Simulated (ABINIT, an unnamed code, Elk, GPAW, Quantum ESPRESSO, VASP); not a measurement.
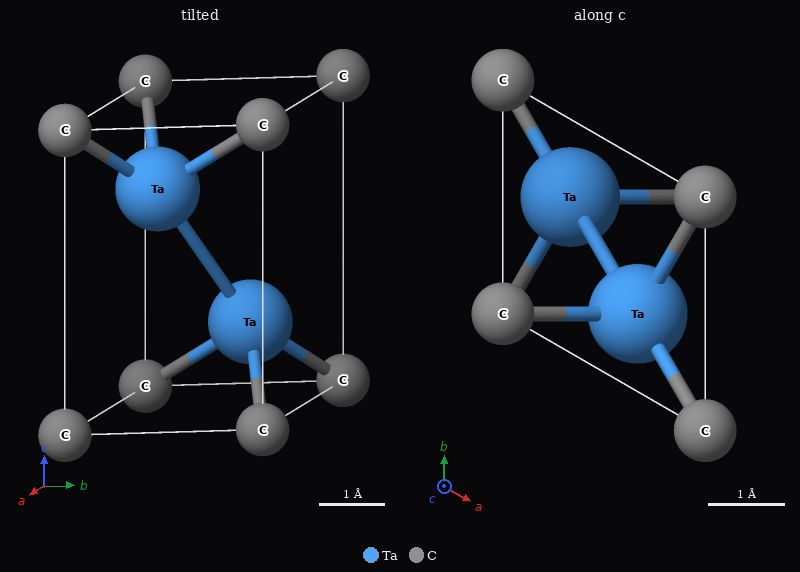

Ta₂C, space group P-3m1 (No. 164), a = 3.106 Å, b = 3.106 Å, c = 4.946 Å, α = 90.00°, β = 90.00°, γ = 120.00° (13.77 Å³/atom). Structure drawing (ball-and-stick), viewed slightly off an axis and along the c axis. The frame is the conventional unit cell; atoms at its boundary are shown with their periodic copies. The cell is a measured structure from the Crystallography Open Database.

The cell was scaled uniformly, at fixed shape and fractional positions, in six programs or potential sets. Alike in all runs: functional PBE; k mesh 10 × 10 × 6 on the run's cell of 3 atoms; occupations fermi-dirac, width 0.05 eV; no spin polarisation; no spin-orbit coupling.

Energies from ABINIT (JTH PAW PBE v2.0):

```tsv
volume (Å³/atom)	E − E(lowest point) (meV/atom)
12.948	74.18
13.223	38.14
13.499	14.62
13.774	2.26
14.050	0.00
14.325	6.78
14.601	21.70
```

> Fit a third-order Birch-Murnaghan equation of state to these points.

V0 = 13.98 Å³/atom, B0 = 274 GPa and B0′ = 4.4. V0 lies 1.5 % above the volume of the cell as given.

The same fit in all programs:

```tsv
program	V0 (Å³/atom)	B0 (GPa)	B0′
ABINIT (JTH PAW PBE v2.0)	13.98	274	4.4
GPAW (PAW data 1.2.1)	14.01	274	4.1
Quantum ESPRESSO (SSSP 1.3 efficiency)	13.98	275	4.2
unnamed code (unnamed-code PAW soft_1)	13.98	274	4.1
VASP (PBE potentials, release 64 Ta_pv, C)	?	?	?
Elk (all-electron)	13.98	272	4.1
```

> Estimate the row of VASP (PBE potentials, release 64 Ta_pv, C).

V0 = 13.99 Å³/atom, B0 = 274 GPa and B0′ = 4.2. The other rows span 13.98 to 14.01 Å³/atom and 272 to 275 GPa.

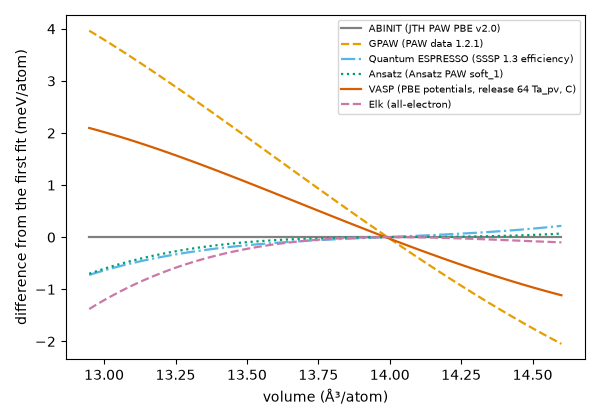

Each fitted curve, counted from its own minimum, less that of ABINIT (JTH PAW PBE v2.0). With one functional throughout, the spread comes from potentials, basis sets and numerical settings; B0′ is uncertain by a few tenths over so narrow a range.

Caveat: the cell was scaled at fixed shape and fractional positions, which overstates the stiffness of a crystal with free parameters, most of all of layers and chains.

How long it took:

|  | ABINIT | GPAW | Quantum ESPRESSO | unnamed code | VASP | Elk |
| --- | --- | --- | --- | --- | --- | --- |
| wall time | – | – | – | 16 s | – | – |
| run on | 1 thread | 1 thread | 1 thread | 1 thread | 1 core | 4 threads |
| processor | Intel Xeon | Intel Xeon 6975P-C (Granite Rapids) | Intel Xeon Platinum 8488C (Sapphire Rapids) | Intel Xeon at 2.3 GHz | Intel Xeon Platinum 8488C (Sapphire Rapids) | Arm Neoverse V1 |
| launch command | `abinit run.abi > log 2>&1` | `OMP_NUM_THREADS=1 python run.py` | `OMP_NUM_THREADS=1 pw.x -in pw.in > pw.out` | not recorded | `mpirun -np 1 vasp_std > vasp.out` | `OMP_NUM_THREADS=4 elk` |

Timed once on a shared host, so it is rough. Covers the whole scan over volumes. The unnamed code was a development build. The version of Quantum ESPRESSO was 7.5.
